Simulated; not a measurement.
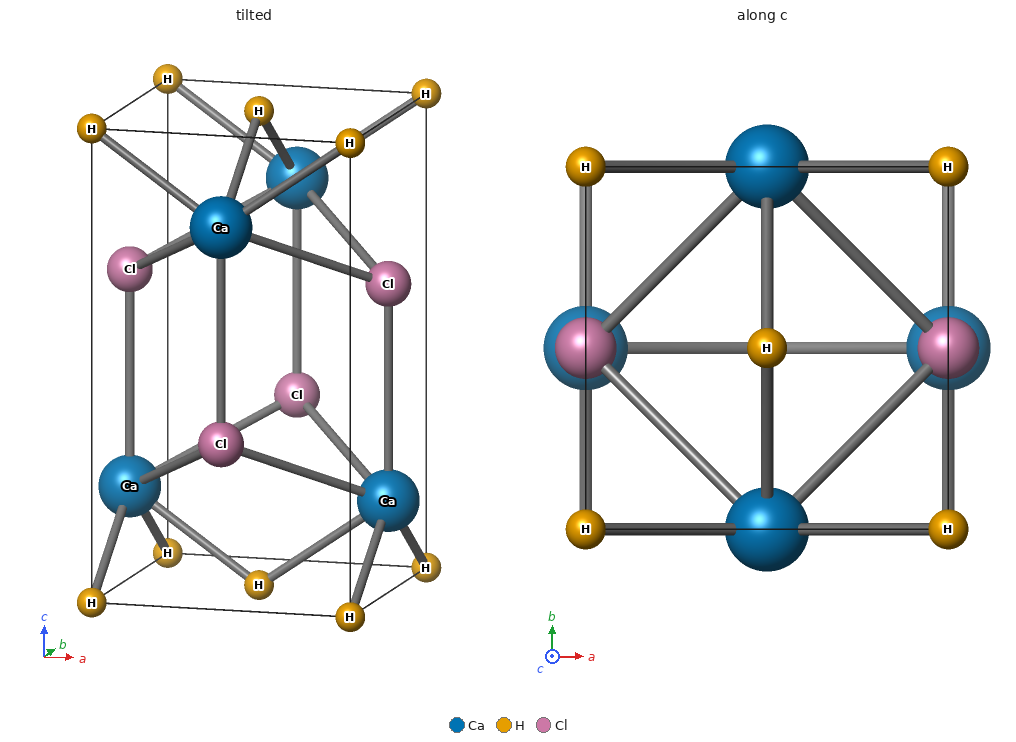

A ball-and-stick picture of a crystal structure, seen slightly off an axis and along the c axis. The wireframe shows the conventional unit cell.

CaHCl, PbFCl type, space group P4/nmm (No. 129), a = 3.799 Å, b = 3.799 Å, c = 6.808 Å, α = 90.00°, β = 90.00°, γ = 90.00°. The structure comes from a structure based on an entry of the Crystallography Open Database. Earlier steps of the study, as a rule a relaxation of our own, may have changed the cell and positions, so they can lie some per cent off the listed ones. The program was used for an electronic-structure calculation on it.

This one geometry was computed with an electronic-structure code (DFT, plane waves, PAW) at three levels of theory: HSE06, r2SCAN and PBE.

Q: How does the band gap change with the level of theory?

A: PBE: a gap of 3.77 eV, indirect, though the smallest direct gap is only 3 meV larger; r2SCAN: a gap of 4.22 eV, direct; HSE06: a gap of 4.94 eV, direct.

Q: Collect the results in a table.

A:
| level | cutoff (eV) | k-mesh of the run's cell | gap (eV) | pressure (GPa) |
| --- | --- | --- | --- | --- |
| HSE06 | 420 | 4×4×2 | 4.94 | 1.2 |
| r2SCAN | 500 | 6×6×4 | 4.22 | 0.8 |
| PBE | 420 | 6×6×4 | 3.77 | 1.6 |

Gaps are taken on the k-mesh, the band path or extra points of each run.

Wall times with 6 atoms in the input: PBE single point, 1.6 s; r2SCAN single point, 4 s; HSE06 single point, 24 s. They ran on 4 threads of Arm Neoverse V1. Launch command: `dft run input.yaml --threads 4 --pin off --max-ram 4608MiB --backend cpu --events-out ev --progress --plain --runs-dir out`. This isn't a like-for-like benchmark. The hosts were shared, so the times are rough. The program was a development build.
